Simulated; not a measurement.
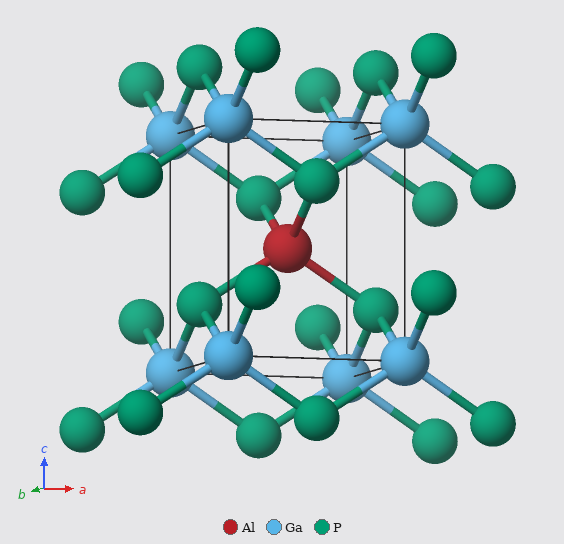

This ball-and-stick model is shown from a general direction. The outline marks the conventional unit cell. Some neighbours outside the box are added.

AlGaP$_{2}$, space group P-4m2 (No. 115), a = 4.05 Å, b = 4.05 Å, c = 5.21 Å, α = 90.00°, β = 90.00°, γ = 90.00°.

The calculation used DFT, r2SCAN, plane waves, PAW, with E_cut = 500 eV, a 6×6×6 mesh of k-points, no spin polarisation.

> Does it come out as a metal, or with a gap?

A semiconductor at this level, with a gap of 1.29 eV, indirect; the smallest direct gap is 1.42 eV.

> What pressure does the cell stand under at this volume?

The computed pressure is -4.0 GPa (stretched: it would shrink). The stress isn't hydrostatic: its largest component is 6.0 GPa in size.

The cell started as a structure listed in the Materials Project. The cell was then strained or its atoms displaced on purpose. An electronic-structure calculation with the program was run on it.

Run time: the r2SCAN single point behind this (4 atoms in its input) took 9.8 s of wall time on 4 threads of Arm Neoverse N1, with a peak memory of 0.49 GiB. The host was shared with other jobs. The program was a development build.
